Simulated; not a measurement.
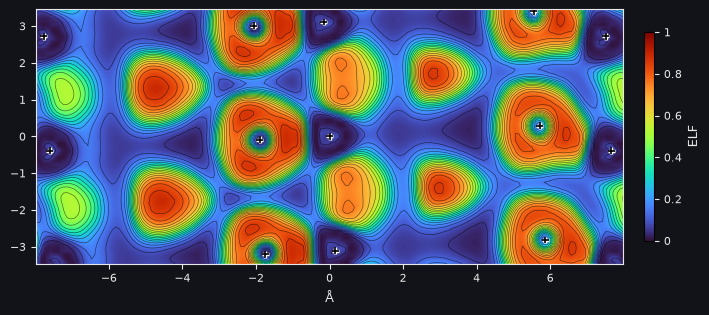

The ELF on a plane through atoms (crosses mark nuclei in the plane).

Level of theory: DFT PBE, scalar-relativistic, plane waves, PAW.

Candidates:
A. AlN, a = 5.39 Å, b = 3.11 Å, c = 15.28 Å, α = 90.00°, β = 93.37°, γ = 90.00°. Space group Cm; a cell that goes back to a database of computed crystals (as listed there, or changed since), not necessarily the ambient phase; not relaxed (largest force 1.2 eV/Å).
B. CoO, a = 3.02 Å, b = 3.02 Å, c = 4.21 Å, α = 90.00°, β = 90.00°, γ = 90.00°. Space group I4/mmm; spin-polarised.
C. NiO, a = 4.22 Å, b = 4.22 Å, c = 4.22 Å, α = 90.00°, β = 90.00°, γ = 90.00°. Space group Fm-3m; spin-polarised.

Which candidate gave the map?

Candidate A: AlN on the (110) plane of the conventional cell, which holds Al and N. Al–N (1.91 Å): the ELF peaks at about 0.90 in the valence shell of N, 0.7 Å from its nucleus, and is about 0.85 at the midpoint. Al–N (2.11 Å): the ELF peaks at about 0.85 in the valence shell of N, 0.8 Å from its nucleus, and is about 0.80 at the midpoint.

Wall times: PBE single point (12 atoms), 17 s on 2 threads; PBE cell relaxation (2 runs, 2 atoms), 85 to 87 s each on one thread. They ran on various Arm Neoverse and Intel Xeon processors. Each time covers all that its run computed. The hosts were shared, and the program was a development build.
